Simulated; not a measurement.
System: Be, space group Im-3m (No. 229).

The given structure:
```xyz
6
Lattice="-1.2502 1.2502 -1.2502 -1.2502 -1.2502 1.2502 0.0000 7.5013 7.5013" Properties=species:S:1:pos:R:3 pbc="T T T"
Be    0.0000    6.8761    6.8761
Be   -1.2502    0.6250    0.6250
Be    0.0000    1.8752    1.8752
Be   -1.2502    3.1254    3.1254
Be    0.0000    4.3756    4.3756
Be   -1.2502    5.6258    5.6258
```

Calculation: rigid slide of a crystal across a plane by tilting cell vector c, one fault a cell, unrelaxed, by plane-wave density functional theory with PAW datasets, free energies less that of the undisturbed cell; scalar-relativistic. Level: PBE, no spin polarisation.

wave cutoff 420 eV; k mesh 28×28×6; occupations Gaussian; smearing width 0.15 eV; k shift (0, 0, 0) (mesh steps); start relaxed; height of the cut 0 (fraction of cell vector c); slip vector (1, -1) (multiples of cell vectors a and b).

The points at slip 0.5833, 0.6667, 0.75, 0.8333 and 0.9167 follow from computed ones by symmetry.

Describe the result: the fault energy against slip. The slip takes the values 0.0000, 0.0833, 0.1667, 0.2500, 0.3333, 0.4167, 0.5000, 0.5833, 0.6667, 0.7500, 0.8333, 0.9167.

The highest fault energy among the points, the barrier to rigid slip along this vector, is 3620 mJ/m² at slip 0.5; no local minimum, hence no metastable fault, shows among the points. The spacing at cut is 1.77 Å.

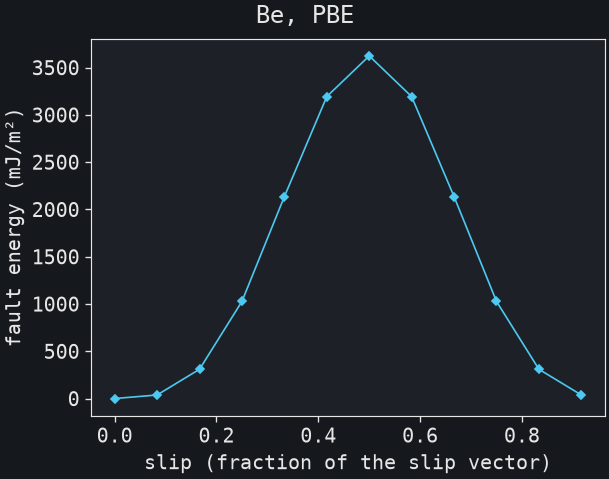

Time and hardware: 7 of the runs behind this (PBE single point; inputs of 6 atoms) needed 16 to 32 s of wall time each (median 21 s), on 2 threads of Arm Neoverse V1. Launch command: `dft run input.yaml --threads 2 --pin off --max-ram 5120MiB --backend cpu --events-out ev --progress --plain --runs-dir out`. The hosts were shared with other jobs. The program was a development build.
